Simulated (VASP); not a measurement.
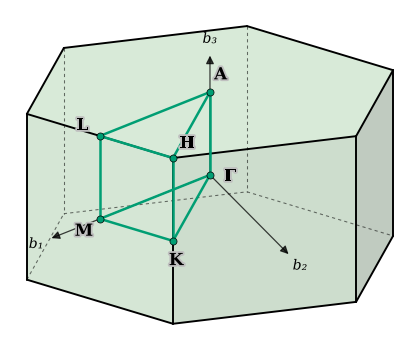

For InAs, the geometry relaxed with VASP 6.6.1, VASP Kohn-Sham DFT of a periodic cell, PW91, VASP PAW PBE potentials, recommended: the first Brillouin zone and its special points. Geometry calculated from the standardised cell; symmetry tolerance 0.002 Å.

Space group P6_3mc, No. 186; a = 4.365 Å, b = 4.365 Å, c = 7.175 Å, α = 90.00°, β = 90.00°, γ = 120.00°.

Labels and path follow the convention of Hinuma et al. (2017), as computed by seekpath; the arrows show the directions of the reciprocal primitive vectors b₁, b₂, b₃, in which coordinates are given; lengths include the factor 2π.

List the special points with their coordinates and distances from Γ.

Answer.
| point | k₁ | k₂ | k₃ | length of k (1/Å) |
| --- | --- | --- | --- | --- |
| Γ | 0 | 0 | 0 | 0.000 |
| A | 0 | 0 | 1/2 | 0.438 |
| K | 1/3 | 1/3 | 0 | 0.960 |
| H | 1/3 | 1/3 | 1/2 | 1.055 |
| M | 1/2 | 0 | 0 | 0.831 |
| L | 1/2 | 0 | 1/2 | 0.939 |

What is the zone's volume?

Answer. (2π)³ over the primitive cell's volume of 118.41 Å³: 2.09 Å⁻³.

Cost: the PW91 cell relaxation behind this (4 atoms in its input) took 2.4 min (wall time) on one MPI rank of Intel Xeon 6975P-C (Granite Rapids). The command was `mpirun -np 1 vasp_std > vasp.out`. The host was shared, so the time is rough.
